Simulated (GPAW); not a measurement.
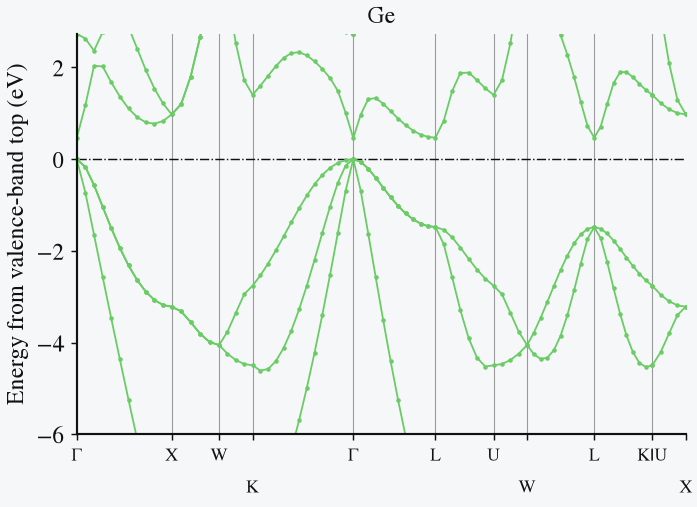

Band structure. Energies are counted from the top of the valence band.

System: diamond-type Ge, space group Fd-3m (No. 227), 2 atoms in the primitive cell.

```cif
data_structure
_symmetry_space_group_name_H-M 'P 1'
_symmetry_Int_Tables_number 1
_cell_length_a 4.0007
_cell_length_b 4.0007
_cell_length_c 4.0007
_cell_angle_alpha 60.000
_cell_angle_beta 60.000
_cell_angle_gamma 60.000
_cell_volume 45.28
loop_
_atom_site_label
_atom_site_type_symbol
_atom_site_fract_x
_atom_site_fract_y
_atom_site_fract_z
_atom_site_occupancy
Ge1 Ge 0.75000 0.75000 0.75000 1
Ge2 Ge 0.50000 0.50000 0.50000 1
```

Level of theory: r2SCAN, GPAW PAW data sets (gpaw-data 1.2.1), no spin polarisation, no spin-orbit coupling, 8×8×8 k mesh, 600 eV cutoff, Fermi-Dirac smearing of 0.05 eV; code GPAW 26.7.0.

Question: Is there a gap? Give its size, its kind and where the band edges lie.

Answer: A semiconductor. The gap along this path is 0.46 eV and direct: both edges lie at Γ. At L the lowest conduction band lies only 0.01 eV higher.

Question: How many bands meet at the valence-band top?

Answer: Three bands meet at the valence-band top at Γ: it is triply degenerate (spin aside).

Question: What are the direct gaps at X, K and Γ?

Answer: The direct gaps are 4.19 eV at X, 4.16 eV at K and 0.46 eV at Γ.

The PAW data sets were made with another functional. Spin-orbit coupling is left out, which matters for Ge. Measured Ge has an indirect gap, with the conduction bottom at L. LDA, GGA and most meta-GGA functionals understate gaps.

Timing: the r2SCAN band structure behind this (2 atoms in its input) took 97 s of wall time on one thread of Arm Neoverse V1. The host was shared with other jobs.
